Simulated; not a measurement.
The coordinates of a crystal:

```xyz
6
Lattice="3.4940 0.0000 0.0000 0.0000 14.0085 0.0000 -1.7470 0.0000 3.0259" Properties=species:S:1:pos:R:3 pbc="T T T"
Te   -0.1591    5.3074    1.8582
Te    1.9061   12.3117    1.1677
Te    0.1591    1.6968    2.1764
Te    1.5879    8.7011    0.8495
Mo    0.0000   10.5064    2.0173
Mo    1.7470    3.5021    1.0086
```

### Describe what this structure looks like.

Formula: Te2Mo. Symmetry: P2_1 (No. 4), primitive monoclinic lattice. One cell contains 4 Te, 2 Mo, 6 atoms in all. Around each Te lie three Mo in a trigonal pyramidal arrangement at 2.55 to 2.87 Å. The Mo atoms are each bonded to six Te in a distorted trigonal prismatic arrangement at 2.55 to 2.87 Å. The contacts within bonding distance build Te2Mo layers parallel to (010).

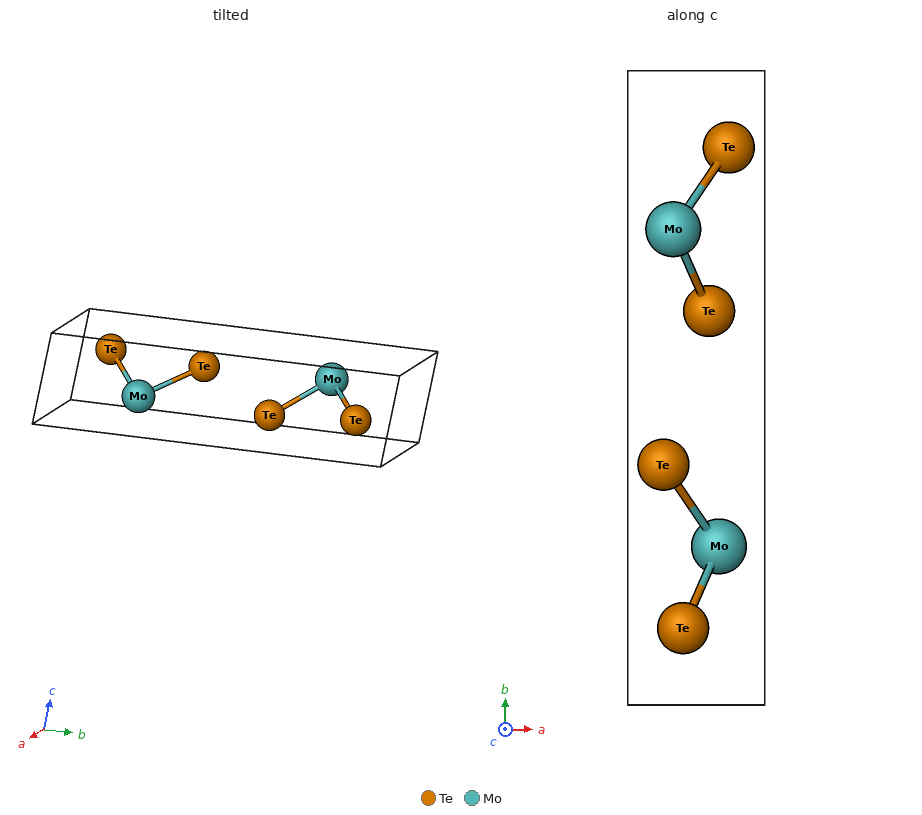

Shown here is a ball-and-stick view of the crystal, taken slightly off an axis and along the c axis. The frame is the conventional unit cell; atoms at its boundary are shown with their periodic copies. Colours: tellurium orange, molybdenum teal.

It goes back to a structure as deposited in the Crystallography Open Database. The cell was then strained or its atoms displaced on purpose. The program was used for an electronic-structure calculation on it.

At this level of theory the cell isn't at rest (force components up to 1.3 eV/Å), so its distances can differ from those at equilibrium, the more so the softer the solid.

Cost: the PBEsol single point behind this (6 atoms in its input) needed 1.7 min (wall time) on 2 threads of Intel Xeon at 2.5 GHz (Skylake/Cascade Lake), with a peak memory of 1 GiB. The command was `dft run input.yaml --threads 2 --pin off --max-ram 5120MiB --backend cpu --events-out ev --progress --plain --runs-dir out`. The host was shared, and the program was a development build.
